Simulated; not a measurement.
Consider CaSi.

Space group Cmcm.

Input file:

```
crystal:
  lattice:
    - [0.0, 0.0, 3.91]
    - [-4.59, 0.0, 0.0]
    - [2.295, -5.3975, 0.0]
  atoms:
    - { symbol: Ca, position: [0.25, 0.64, 0.28] }
    - { symbol: Ca, position: [0.75, 0.36, 0.72] }
    - { symbol: Si, position: [0.25, 0.93, 0.86] }
    - { symbol: Si, position: [0.75, 0.07, 0.14] }
basis:
  ecutwfc: 420
  fft_grid_basis: typed
kpoints:
  mp_grid: { grid: [10, 8, 8] }
hamiltonian:
  xc: pbe
  pseudopotentials: { kind: paw }
scf:
  occupations: { method: gaussian, width: 0.05 }
output:
  forces: true
  stress: true
  eigenvalues: true
  bader: true
  write_density: true
  volumetric_format: npy
  elf: true
```

Launched as:

```sh
dft run input.yaml --threads 1 --pin off --max-ram 2560MiB --backend cpu --events-out ev --progress --plain --runs-dir out
```

The picture shows the conventional cell (a = 4.59 Å, b = 10.79 Å, c = 3.91 Å, α = 90.00°, β = 90.00°, γ = 90.00°).

Method: DFT PBE, scalar-relativistic, plane waves, PAW.

Question: How does the converged density differ from a superposition of free atoms?

Answer: Si–Si (2.47 Å): Δρ is +0.09 e/Å³ at the midpoint, where it peaks: a build-up of bond charge.
Ca–Si (3.11 Å): Δρ is +0.013 e/Å³ at the midpoint, so little or no bond charge builds up halfway.
Ca–Ca (3.60 Å): Δρ is −0.03 e/Å³ at the midpoint.
Over the whole cell, outside the masked cores, the largest gain, 0.09 e/Å³, lies 1.2 Å from a silicon nucleus, and the largest loss lies at the edge of the masked core of Si.
The rearranged charge, half the integral of |Δρ|, is about 0.20 e an atom.
Bader charges: Ca +1.27 and Si −1.27 e. Among metals such charges hang on how the charge between the atoms is shared out.

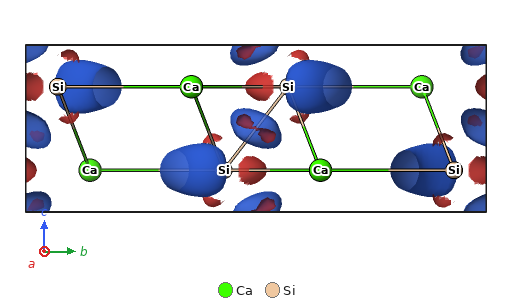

Computed deformation density: blue surfaces at +0.03 and red ones at −0.03 e/Å³, in the conventional cell seen along the a axis (the regions close to the nuclei are left out).

Cores are masked to 1.0 Å (Ca) and 0.8 Å (Si).

Core electrons are frozen (PAW), so the fields are smoothed inside the atomic spheres.

Timing: the run behind this (4 atoms in its input) took 73 s of wall time on one thread of Arm Neoverse N1, with a peak memory of 0.43 GiB. The host was shared with other jobs. The program was a development build.
